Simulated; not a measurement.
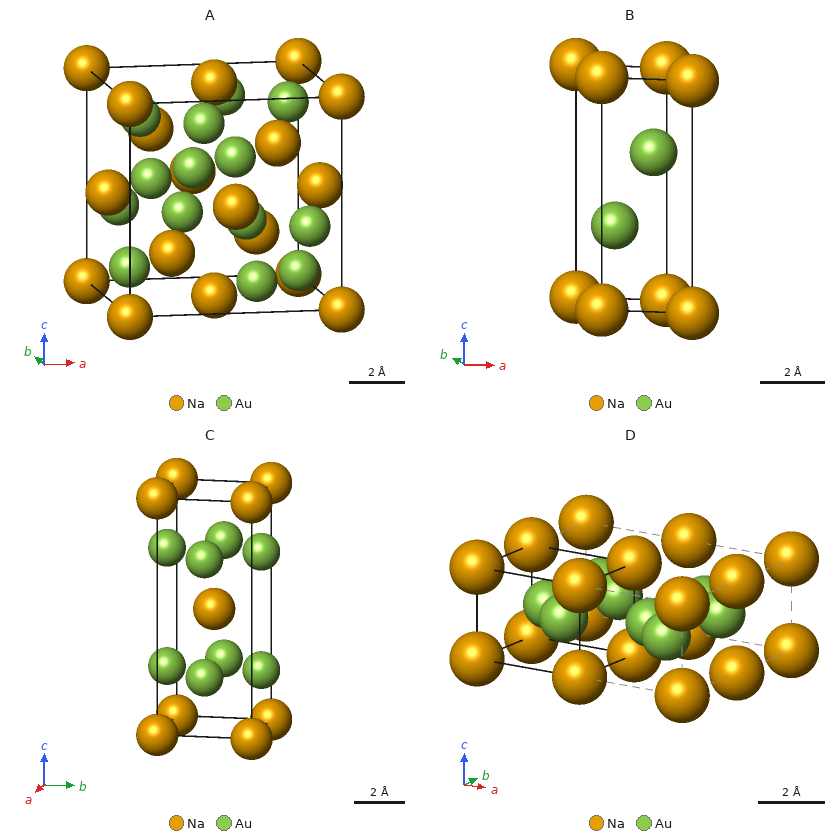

Four structures of NaAu2, each relaxed to rest (conventional cells in solid outline, small ones repeated, each panel with its own scale). Method: DFT PBE, scalar-relativistic, plane waves, PAW, without spin polarisation.

Give the type and space group of each panel.

A: cubic Laves phase (C15, MgCu₂ type), Fd-3m; B: 3 atoms a cell on a primitive hexagonal lattice, P-3m1; C: 6 atoms a cell on a body-centred tetragonal lattice, I4/mmm; D: AlB₂ type, P6/mmm.

Which of these is lowest in energy, and how far above it do the others lie?

A, then D (+124 meV/atom), C (+153 meV/atom) and B (+262 meV/atom), energies at zero smearing.

Collect the results in a table.

| panel | structure | E − E(lowest) (meV/atom) | volume (Å³/atom) | gap (eV) |
| --- | --- | --- | --- | --- |
| A | Fd-3m | 0 | 20.9 | metal |
| D | P6/mmm | 124 | 19.8 | metal |
| C | I4/mmm | 153 | 24.2 | metal |
| B | P-3m1 | 262 | 18.9 | metal |

Some of these may be structure types tried for this composition rather than known phases, and the most stable form need not be among them. Gaps are taken on the k-mesh, the band path or extra points of each run.

Timing: 4 timed runs behind this (PBE cell relaxation; inputs of 3 to 6 atoms) needed 48 to 87 s of wall time each, on 1 to 2 threads of Arm Neoverse V2 or Intel Xeon Platinum 8259CL (Skylake/Cascade Lake), where recorded. Some hosts were shared, so the times are rough. The program was a development build.
